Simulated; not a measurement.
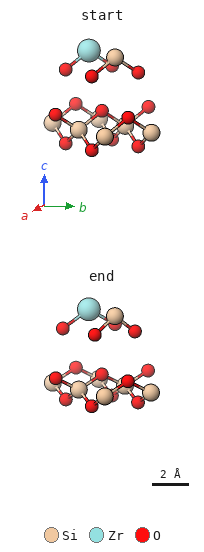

The structure of a crystal of ZrSi$_{3}$O$_{8}$ (set up in P-42m) before (top) and after (bottom) a relaxation, at one scale.

The picture is a ball-and-stick view of the atoms within 4.2 Å of the atom that moves most (axes of the cell of the calculation), seen slightly off an axis.

Case: 3 of 4 Zr sites taken by Si, cell and atoms relaxed.

Method: DFT PBE, scalar-relativistic, plane waves, PAW.

Input
```yaml
crystal:
  lattice:
    - [3.0327866224, -3.0327866224, 0.0]
    - [3.0327866224, 3.0327866224, 0.0]
    - [0.0, 0.0, 8.4855427347]
  atoms:
    - { symbol: Si, position: [0.5, 0.5, 0.0] }
    - { symbol: Zr, position: [0.0, 0.0, 0.0] }
    - { symbol: Si, position: [0.0, 0.5, 0.5] }
    - { symbol: Si, position: [0.5, 0.0, 0.5] }
    - { symbol: O, position: [0.25, 0.75, 0.3844956224] }
    - { symbol: O, position: [0.75, 0.25, 0.3844956224] }
    - { symbol: O, position: [0.25, 0.75, 0.8844956224] }
    - { symbol: O, position: [0.75, 0.25, 0.8844956224] }
    - { symbol: O, position: [0.25, 0.25, 0.6155043776] }
    - { symbol: O, position: [0.75, 0.75, 0.6155043776] }
    - { symbol: O, position: [0.25, 0.25, 0.1155043776] }
    - { symbol: O, position: [0.75, 0.75, 0.1155043776] }
basis:
  ecutwfc: 420
kpoints:
  mp_grid: { grid: [6, 6, 4] }
hamiltonian:
  xc: pbe
scf:
  occupations: { method: gaussian, width: 0.02 }
output:
  forces: true
  stress: true
  eigenvalues: true
relax:
  adjacent_minimum: "off"
  f_tol: 0.015
  max_steps: 60
  cell: { stress_tol: 0.15 }
```

Command:
```bash
dft run input.yaml --threads 2 --pin off --max-ram 5120MiB --backend cpu --events-out ev --progress --plain --runs-dir out
```

Question: Describe what moved and what it gained.

Answer: The largest moves relative to the cell, 0.23 Å, are those of O5, O6, O9 and O10. O9 goes along −c. Si and Zr stay in place. The drawn cell changes at constant volume: a = b 4.289 → 4.256 Å (−0.8 %), c 8.486 → 8.615 Å (+1.5 %). Near-neighbour distances that change, for instance: Si1–O7 1.806 → 1.634 Å, Zr2–O7 1.806 → 1.961 Å, Si3–O10 1.806 → 1.687 Å. Among the angles between lasting bonds that change: O5–Si4–O6 114.2° → 126.3°, Si3–O9–Si4 114.2° → 126.3°, O5–Si4–O9 107.1° → 101.5°. The space group stays P-42m (No. 111). After 6 accepted moves (7 points after the start) the energy has fallen by 4.786 eV per cell of the calculation. The largest force component goes from 8.3 to 0.0022 eV/Å. The pressure goes from −4.50 to 0.00 GPa. The SCF was repeated once at an unchanged geometry on a basis and grid sized afresh for the cell, which shifted the energy by 1.7 meV per cell of the calculation at most. The run took 86 s on 2 threads of Intel(R) Xeon(R) Platinum 8375C CPU @ 2.90GHz (Ice Lake), with other jobs on the host, peak memory 0.56 GiB.

Limits of the set-up: without a dispersion correction the spacing of layers or molecules that only dispersion holds together is unreliable.
